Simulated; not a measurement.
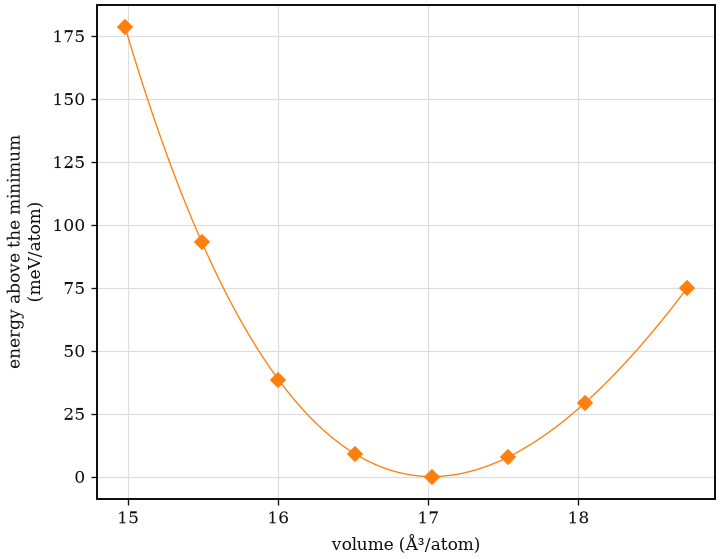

The plot gives the computed energy above the minimum against volume for Au, space group I4/mmm (No. 139).

The given structure:
```yaml
crystal:
  lattice:
    - [2.87748, -0.01780, 0.35517]
    - [-0.02877, 2.87792, 0.38029]
    - [-0.49445, -0.53077, 3.97924]
  atoms:
    - { symbol: Au, position: [0.25000, 0.25000, 0.75000] }
    - { symbol: Au, position: [0.75000, 0.75000, 0.25000] }
```

Computed with an electronic-structure code: third-order Birch-Murnaghan fit to density functional energies at scaled volumes of the given relaxed cell, shape and atoms relaxed at each volume (as far as symmetry leaves them free); energies count from the fitted minimum; plane waves with PAW datasets, Γ-centred k mesh. Level: PBEsol, no spin polarisation.

wave cutoff 420 eV; k mesh 16×14×10; occupations Gaussian; smearing width 0.1 eV.

From this curve and the settings, what does the calculation give for the pressure at the same points?

The pressure falls from 32.20 GPa at volume 14.980 Å³/atom to −12.64 GPa at 18.725 Å³/atom, and changes sign near 17.02 Å³/atom.

| volume (Å³/atom) | pressure (GPa) |
| --- | --- |
| 14.980 | 32.20 |
| 15.491 | 21.61 |
| 16.001 | 12.93 |
| 16.512 | 5.81 |
| 17.023 | 0.00 |
| 17.534 | −4.75 |
| 18.044 | −8.62 |
| 18.725 | −12.64 |

Keep in mind: structure snapped to symmetry.

Wall time of the runs with 2 atoms in the input, where recorded: PBEsol fixed-volume relaxation (7 runs), 44 to 89 s each; PBEsol cell relaxation, 5.8 min. They ran on one thread of Intel Xeon Platinum 8375C (Ice Lake). Each time covers all that its run computed. The hosts were shared, and the program was a development build.
